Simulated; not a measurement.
System: NbRh, space group P4/mmm (No. 123).

Structure:
```
CELL_PARAMETERS angstrom
2.86406 0.00000 0.00000
0.00000 2.86406 0.00000
0.00000 0.00000 3.87023
ATOMIC_POSITIONS crystal
Nb 0.00000 0.00000 0.00000
Rh 0.50000 0.50000 0.50000
```

Computed with an electronic-structure code: plane-wave density functional theory, PAW datasets, Methfessel-Paxton smearing 0.2 eV: electron-phonon coupling from a displaced supercell and closed forms of the transition temperature against the Coulomb pseudopotential; spin fluctuations left out. Level: PBE, no spin polarisation.

```json
{"setting": "PAW set", "value": "soft_2"}
{"setting": "wave cutoff", "value": "420 eV"}
{"setting": "k mesh", "value": "12×12×10"}
{"setting": "supercell", "value": "(2, 2, 2)"}
{"setting": "fine mesh", "value": "24×24×20"}
```

Predict the Tc by McMillan and Tc by Allen–Dynes against Coulomb pseudopotential μ*. The Coulomb pseudopotential μ* takes the values 0.08, 0.10, 0.12, 0.13, 0.14, 0.16, 0.20.

The Tc by McMillan falls from 5.12 K at Coulomb pseudopotential μ* 0.08 to 0.82 K at 0.20. The Tc by Allen–Dynes falls from 5.27 K at Coulomb pseudopotential μ* 0.08 to 0.84 K at 0.20. The electron-phonon coupling λ is 0.582. The logarithmic mean phonon energy is 17.1 meV. The density of states at the Fermi level, per spin, is 0.847 1/eV/cell.

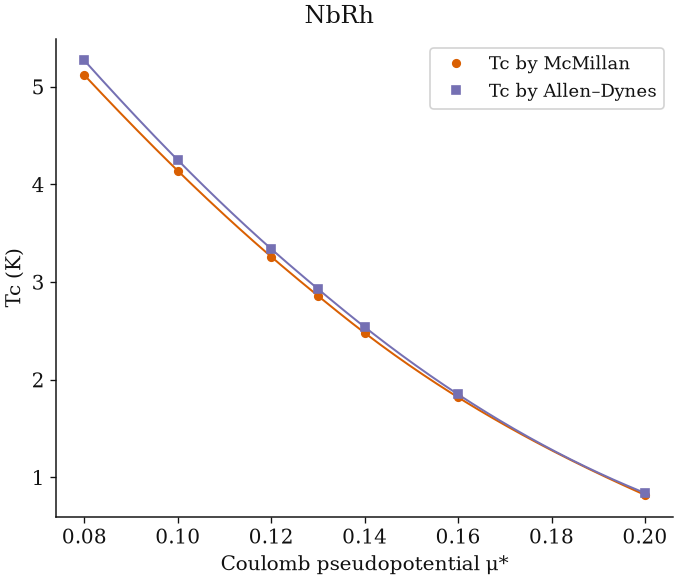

Keep in mind: not converged in the fine mesh; small supercell, couplings not converged in it.

Run time: the PBE phonon run behind this took 2.9 min of wall time on 8 threads of Arm Neoverse V1, with a peak memory of 3.2 GiB. Command: `dft run input.yaml --threads 8 --pin off --max-ram 15360MiB --backend cpu --events-out ev --progress --plain --runs-dir out`. The host was shared with other jobs. The program was a development build.
